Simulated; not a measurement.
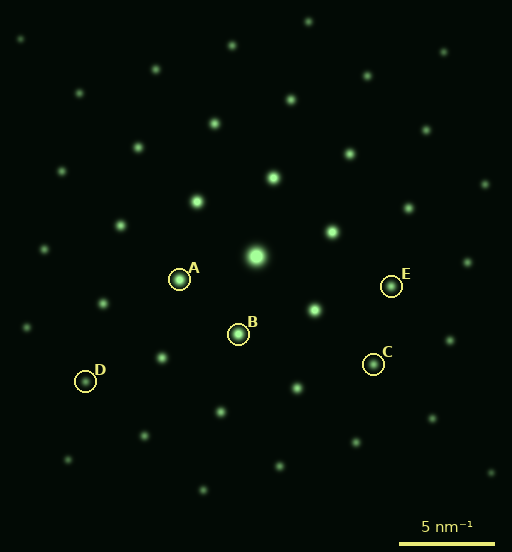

Simulated selected-area electron diffraction pattern (100 kV, kinematic approximation, thin crystal, B = 0.5 Å² for all atoms). The zone axis points towards the electron source and the pattern is seen from the source side.

The sample is Nb, space group Im-3m (No. 229), a = 3.352 Å. Structure: the end point of a relaxation with the program, DFT, BLYP, plane waves (420 eV) with PAW, scalar-relativistic.

```cif
data_structure
_symmetry_space_group_name_H-M 'Im-3m'
_symmetry_Int_Tables_number 229
_cell_length_a 3.3515
_cell_length_b 3.3515
_cell_length_c 3.3515
_cell_angle_alpha 90.000
_cell_angle_beta 90.000
_cell_angle_gamma 90.000
_cell_volume 37.65
loop_
_atom_site_label
_atom_site_type_symbol
_atom_site_symmetry_multiplicity
_atom_site_Wyckoff_symbol
_atom_site_fract_x
_atom_site_fract_y
_atom_site_fract_z
_atom_site_occupancy
Nb1 Nb 2 a 0.00000 0.00000 0.00000 1
```

Spot A is indexed -1 0 1 and spot B 0 -1 1.

> What are the indices of the remaining marked spots?

C = −2A + 2B = 2 -2 0 (d = 1.185 Å). D = 2A + B = -2 -1 3 (d = 0.896 Å). E = −2A + B = 2 -1 -1 (d = 1.368 Å).

> Give [uvw].

The cross product of A and B is parallel to [111]; every spot obeys hu + kv + lw = 0.

> What are the spacings of A and B and the angle between them?

d(A) = 2.370 Å, d(B) = 2.370 Å, and the angle is 60.0°.

The BLYP relaxation behind this took 7 s (wall time) on one thread (processor not recorded). The program was a development build.
